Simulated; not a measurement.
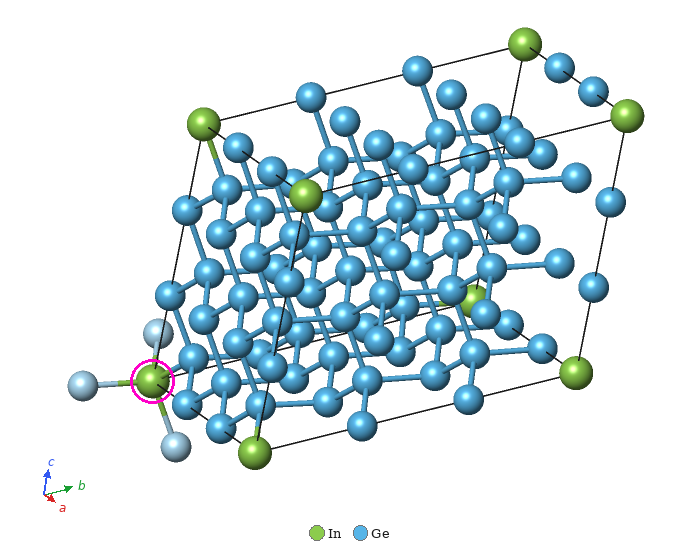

An orthographic ball-and-stick view of the structure, slightly off an axis. The simulation cell is outlined; an atom on or near a face, edge or corner is repeated at each equivalent position. The neighbours of the ringed atom that lie outside the box are added in fainter colours.

Cell: a = 12.00 Å, b = 12.00 Å, c = 12.00 Å, α = 60.00°, β = 60.00°, γ = 60.00°.

The composition is InGe53.

What kind of lattice is this?

Face-centred cubic.

Identify the circled atom and its coordination.

It is the only indium atom in the cell, bonded to four Ge in a tetrahedral arrangement at about 2.5 Å.

How do the bonded atoms link up through the crystal?

The bonds build a three-dimensional framework.

Origin of the cell: a measured structure from the Crystallography Open Database, repeated into a supercell with a point defect put in. The atoms were relaxed in a fixed cell with DFT, PBE, plane-wave PAW, scalar-relativistic.

At this level of theory the cell isn't at rest (compressed, at 4 GPa), so its distances can differ from those at equilibrium, the more so the softer the solid.

The run behind this (54 atoms in its input) needed 3.1 min of wall time on 4 threads of Arm Neoverse V2, with a peak memory of 5.8 GiB. The command was `dft run input.yaml --threads 4 --pin off --max-ram 8192MiB --backend cpu --events-out ev --progress --plain --runs-dir out`. The host was shared with other jobs. The program was a development build.
